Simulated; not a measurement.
# Al3Os2: single-point calculation

System: Al3Os2 (5 atoms in the cell).
Method: DFT PBE, scalar-relativistic, plane waves, PAW, no spin polarisation.

The structure derives from a Materials Project entry. Figures and captions count atoms from 1; the log counts them from 0 in places.

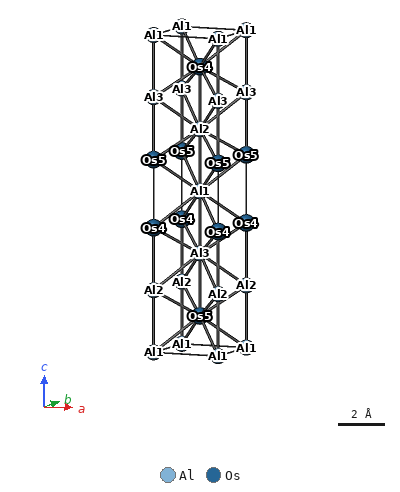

Figure 1. The input geometry (ball-and-stick view of the cell 2 times as large as that of the calculation, set on its symmetry axes, seen slightly off an axis; atoms are numbered from 1 in the order of the input). An atom can appear more than once, as a periodic image. Near neighbours in the periodic cell (some may lie outside the picture): Al has 2 Al at 2.77 Å and 8 Os at 2.67 Å; Al has 5 Al at 2.68 to 2.77 Å and 5 Os at 2.53 to 2.78 Å; Os has 9 Al at 2.53 to 2.78 Å.

**The input**
```yaml
crystal:
  lattice:
    - [-1.5542373465, 1.5542373465, 7.0704463117]
    - [1.5542373465, -1.5542373465, 7.0704463117]
    - [1.5542373465, 1.5542373465, -7.0704463117]
  atoms:
    - { symbol: Al, position: [0.0, 0.0, 0.0] }
    - { symbol: Al, position: [0.19576897, 0.19576897, 0.0] }
    - { symbol: Al, position: [0.80423103, 0.80423103, 0.0] }
    - { symbol: Os, position: [0.3926429, 0.3926429, 0.0] }
    - { symbol: Os, position: [0.6073571, 0.6073571, 0.0] }
basis:
  ecutwfc: 420
kpoints:
  mp_grid: { grid: [8, 8, 8] }
hamiltonian:
  xc: pbe
scf:
  occupations: { method: gaussian, width: 0.1 }
output:
  forces: true
  stress: true
  eigenvalues: true
```

Launched with:
```bash
dft run input.yaml --threads 4 --pin off --max-ram 10240MiB --backend cpu --events-out ev --progress --plain --runs-dir out
```

**The program's output**
```
basis.fft_grid_basis auto: the FFT boxes are laid along the combinations [[1, 0, 1], [0, 1, 1], [0, 0, 1]] of the cell's own vectors, 3.108, 3.108 and 7.404 Å long. The dense box has 24×24×50 points. Along the cell's own vectors, as sized, it would have 50×50×50, 4.34 times as many. Of the 16 symmetry operations that the crystal satisfies within crystal.symmetry.tolerance (time reversal apart; of a slab, those that keep its plane) the dense box along the cell's own vectors carries 16, and the one as laid loses 12 of those. basis.fft_grid_basis: typed keeps the cell's own vectors: state it where this run's energies or levels are differenced outside the engine with another run's, or held beside a run that keeps those vectors.
Engine: dft, aarch64-unknown-linux-gnu
Pseudopotentials: kind: paw
Pseudopotential: Al, paw, valence charge 3, recommended cutoff 420 eV (normal), Al.paw
Pseudopotential: Os, paw, valence charge 16, recommended cutoff 420 eV (normal), Os.paw
Functional definition: PBE
  parameter kappa = 0.804
  parameter beta = 0.06672455060314922
  exchange = pbe_x(kappa = kappa, mu = beta*pi^2/3)
  correlation = pbe_c(beta = beta)
Crystal: 5 atoms, lattice volume = 68.319 Å³
Basis set: ecut = 420 eV, 1363 PW (Γ), FFT grids on a1+a3, a2+a3, a3, exchange–correlation on 48×48×100 points (8 copies of the dense FFT grid, shifted against one another)
Bands: 26, of which v1, the nominal top of the filled ones, is band 21 counted from 1 (20 counted from 0)
Symmetry: 16 space group operations
Space group: I4/mmm (ITA 139), of the structure as read, at distance tolerance 4.1e-5 Å
k-points: 59 of 512
Non-local potential: Al, projectors of the file, l = 0: 2, l = 1: 2, l = 2: 1
Non-local potential: Os, projectors of the file, l = 0: 3, l = 1: 2, l = 2: 2, l = 3: 1
PAW form: soft (Blöchl's): semilocal exchange-correlation on the pseudo side does not see the compensation charge
PAW one-centre angular grid: Al, 110 points (default); XC on 64 Gauss nodes
PAW one-centre angular grid: Os, 590 points (default); XC on 64 Gauss nodes
Initial density: superposition of atomic densities (neutral atoms: chi_scale 0, normalization atom), corrected by the library's trained network
Initial wavefunctions: pseudopotential atomic-orbital guess
Functional: x = pbe(κ = 0.804, μ = 0.2195149727645171), c = pbe(β = 0.06672455060314922)
SCF iter   1: F=—  HF=-24383.947838 eV  |F-HF|=—  |Δ(HF+E_count)|=         —  Δρ=5.60e-3  dr2=3.62e-2  ethr=1.77e-3  ⟨swp⟩=6.6  Hψ=7220  notcnv=0
preconditioner: auto → Kerker (q_TF=auto, 2.506 Å⁻¹)  [metal: Δε(μ)=0.056 eV  Ē_g=7.017 eV  σ=0.100 eV  W_gap=0.31  n_scr=20 (ndim 8)  ℏωp=22.5 eV  f_vac=0.000  D(μ)=1.15/eV (n_scr^D=2)]
SCF iter   2: F=—  HF=-24383.942852 eV  |F-HF|=—  |Δ(HF+E_count)|=   4.99e-3  Δρ=2.97e-3  dr2=1.15e-2  ethr=8.82e-5  ⟨swp⟩=1.0  Hψ=2006  notcnv=0
SCF iter   3: F=—  HF=-24383.940683 eV  |F-HF|=—  |Δ(HF+E_count)|=   2.17e-3  Δρ=4.58e-4  dr2=2.74e-4  ethr=2.79e-5  ⟨swp⟩=2.0  Hψ=2025  notcnv=0
SCF iter   4: F=—  HF=-24383.940623 eV  |F-HF|=—  |Δ(HF+E_count)|=   5.99e-5  Δρ=9.82e-5  dr2=9.09e-6  ethr=6.69e-7  ⟨swp⟩=2.1  Hψ=2027  notcnv=0
SCF iter   5: F=—  HF=-24383.940554 eV  |F-HF|=—  |Δ(HF+E_count)|=   6.96e-5  Δρ=1.87e-5  dr2=3.18e-7  ethr=2.22e-8  ⟨swp⟩=2.0  Hψ=2096  notcnv=0
SCF iter   6: F=-24383.940554 eV  HF=-24383.940554 eV  |F-HF|=1.45e-8  |Δ(HF+E_count)|=   7.94e-8  Δρ=3.38e-6  dr2=1.83e-8  ethr=2.44e-10  ⟨swp⟩=8.1  Hψ=6481  notcnv=0
SCF 1 converged in 6 iterations: F = -24383.940554 eV  dr2 = 1.83e-8
  greatest PAW one-centre occupation: 1.000 electrons in one spin orbital (limit 2), on the Os atom at site 4 (counted from 0), in its partial waves of l = 0
```

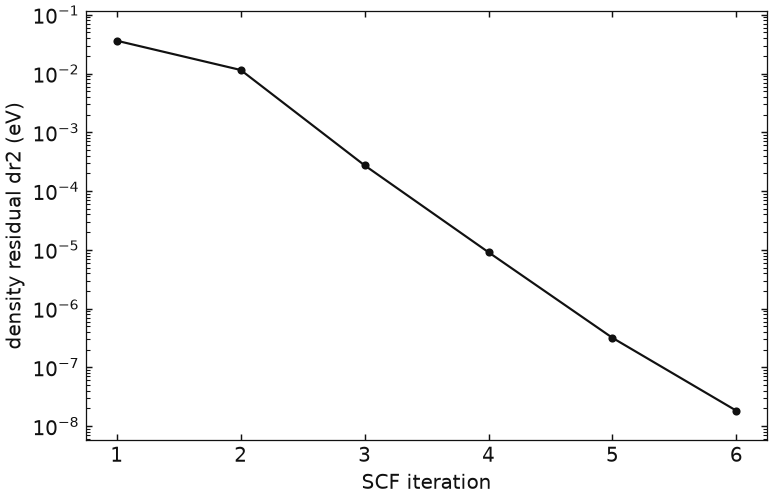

Figure 2. Convergence of the self-consistent field: density residual dr2 against the SCF iteration. The residual falls at every step.

```
SCF converged after 6 iterations
Free energy (F): -24383.940554 eV
Harris-Foulkes:  -24383.940554 eV  (|F-HF|=1.45e-8)
Internal energy: -24383.933217 eV  (E = F + TS)
E sigma→0 (E₀):  -24383.936886 eV
Entropy (-TS):   -0.007336 eV (-1.467 meV/atom)
Fermi energy:    15.689150 eV
--- Per-component energies (eV) ---
  E_band       = -316.792822
  E_kinetic    = 1209.419478
  E_local      = -2995.118820  (includes V_loc(G=0)·N_el)
  E_nonlocal   = 26.656501
  E_hartree    = 1268.608283
  E_xc         = -658.448445
  E_vxc        = -662.574057  (∫ρ·V_xc dr)
  E_paw        = -19427.451381  (= ΣΔE_a)
  E_vpaw       = -432.393609  (= ΣTr[D̂ρ^β])
  E_aug_tail   = -0.000132  (compensation charges beyond the density's cutoff)
  E_ewald      = -3807.598702
  E_smearing   = -0.007336  (= −TS)
  E_closure    = 0.000000  (closes the sum)
  Σ components = -24383.940554   (vs F -24383.940554, Δ=0.00e0)
--- Forces (eV/Å), atoms counted from 1 ---
  atom   1  Al    -0.00000000     0.00000000     0.00000000
  atom   2  Al     0.00000000     0.00000000     0.13925186
  atom   3  Al    -0.00000000     0.00000000    -0.13925186
  atom   4  Os     0.00000000    -0.00000000     0.11742657
  atom   5  Os    -0.00000000     0.00000000    -0.11742657
  max |Σ_I F_I| component: 2.78e-17 eV/Å
--- Stress (GPa, compression-positive) ---
        4.653332       0.000000       0.000000
        0.000000       4.653332      -0.000000
        0.000000       0.000000       4.554995
  P = ⅓ Tr σ = 4.6206 GPa (46.206 kbar)
--- Band table (eV; the first three rows and the last of 59) ---
  k-point 0: bands = ["-69.3575", "-69.3540", "-28.8522", "-28.8295", "-28.8295", "-28.8217", "-28.8217", "-28.7576", "4.6703", "7.5684", "8.0993", "11.7028", "11.9701", "12.2500", "14.2739", "14.3524", "14.3524", "14.9098", "14.9098", "15.7469", "15.9353", "19.0845", "20.8212", "21.0981", "21.0981", "21.2764"]
  k-point 1: bands = ["-69.3560", "-69.3526", "-28.8501", "-28.8487", "-28.8474", "-28.8417", "-28.8407", "-28.7537", "5.2284", "8.1923", "8.3857", "11.9279", "12.1750", "12.3757", "13.8450", "14.1185", "14.4626", "14.4669", "14.4783", "14.8856", "15.1969", "19.7625", "19.7735", "20.5246", "20.5700", "20.8275"]
  k-point 2: bands = ["-69.3526", "-69.3492", "-28.8977", "-28.8950", "-28.8884", "-28.8865", "-28.8362", "-28.7447", "6.7715", "9.1482", "9.7301", "12.0351", "12.2179", "12.3913", "13.1705", "13.2906", "13.5128", "13.7664", "14.3333", "14.5358", "15.0729", "18.7364", "19.4375", "19.7517", "20.0005", "21.7449"]
  k-point 58: bands = ["-69.3574", "-69.3540", "-28.8505", "-28.8296", "-28.8296", "-28.8217", "-28.8217", "-28.7593", "5.3451", "5.7428", "9.9256", "11.3558", "11.8523", "12.3940", "13.7239", "14.0436", "14.0436", "15.4344", "15.4344", "15.7744", "15.9061", "18.4618", "19.6138", "19.6138", "21.1946", "23.1319"]
```

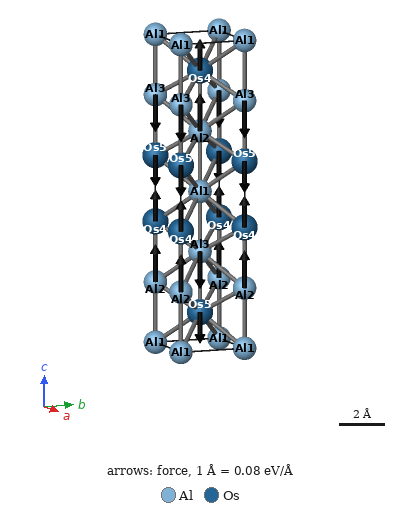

Figure 3. Forces on the atoms as black arrows (ball-and-stick view of the cell 2 times as large as that of the calculation, set on its symmetry axes, seen slightly off an axis; atoms are numbered from 1 in the order of the input). The largest act on Al2, Al3 (0.14 eV/Å); Os4, Os5 (0.12 eV/Å). The geometry is not a stationary point of this energy.

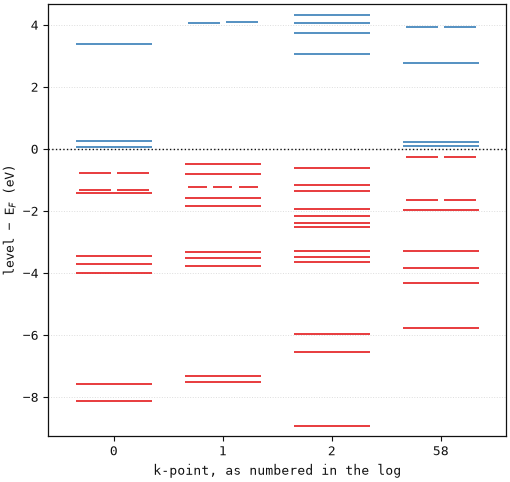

Figure 4. Kohn–Sham levels near the Fermi level (dotted) at the few k-points that the log prints; levels within 0.02 eV of each other stand side by side. The system is metallic on the full mesh.

**Results in brief**

```tsv
quantity	value
outcome	converged
space group (tolerance 0.01 Å)	I4/mmm (139)
electrons treated	41
free energy	−24383.9406 eV
Fermi energy	15.689 eV
gap on the k-point mesh	none (metallic)
pressure	4.62 GPa
largest force (length of the vector)	0.139 eV/Å
hardware	4 threads of Arm Neoverse V2, 24 GiB of memory available, shared host
wall time	1.2 s (CPU time 4.2 s)
peak memory	0.39 GiB
```

Spin–orbit coupling is left out, which matters for Os.
